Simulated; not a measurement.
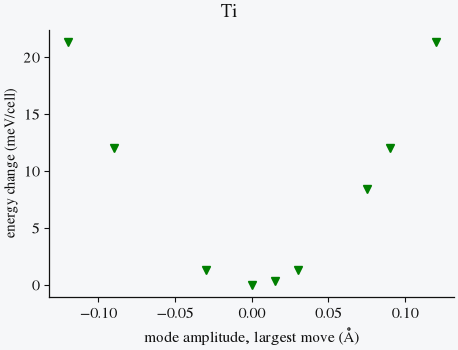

Plotted: energy change against mode amplitude for Ti, space group Fm-3m (No. 225).

Structure:
```
CELL_PARAMETERS angstrom
0.00000 -2.02792 -2.02792
-2.02792 0.00000 -2.02792
2.02792 2.02792 -4.05584
ATOMIC_POSITIONS crystal
Ti 0.50000 0.50000 0.50000
Ti 0.00000 0.00000 0.00000
```

Displacement pattern for amplitude 1 (x, y, z for each atom, in the order of the cell):
```csv
atom,x,y,z
Ti1,0.82,-0.41,0.41
Ti2,-0.82,0.41,-0.41
```

Calculation: a normal mode of the cell frozen into a crystal at growing amplitude, by plane-wave density functional theory with PAW datasets, free energies less that of the undisturbed cell; scalar-relativistic. Level: PBEsol, no spin polarisation.

- wave cutoff: 420 eV
- k mesh: 24×24×24
- occupations: Gaussian
- smearing width: 0.15 eV
- k shift: (0, 0, 0) (mesh steps)
- start: relaxed

The points at mode amplitude −0.09, −0.03, 0.06 and 0.12 follow from computed ones by symmetry.

The points at mode amplitude −0.060 Å, 0.045 Å, 0.060 Å and 0.105 Å are left out of the plot. What values does the calculation give there?

```json
{"mode amplitude, largest move (Å)": "-0.060", "energy change (meV/cell)": "5.4"}
{"mode amplitude, largest move (Å)": "0.045", "energy change (meV/cell)": "3.0"}
{"mode amplitude, largest move (Å)": "0.060", "energy change (meV/cell)": "5.4"}
{"mode amplitude, largest move (Å)": "0.105", "energy change (meV/cell)": "16.3"}
```

Cost: 9 of the runs behind this (PBEsol single point; inputs of 2 atoms) took 5.3 to 21 s of wall time each (median 16 s), on 2 threads of AMD EPYC 9R45 (Zen 5). Launch command: `dft run input.yaml --threads 2 --pin off --max-ram 5120MiB --backend cpu --events-out ev --progress --plain --runs-dir out`. The hosts were shared with other jobs. The program was a development build.
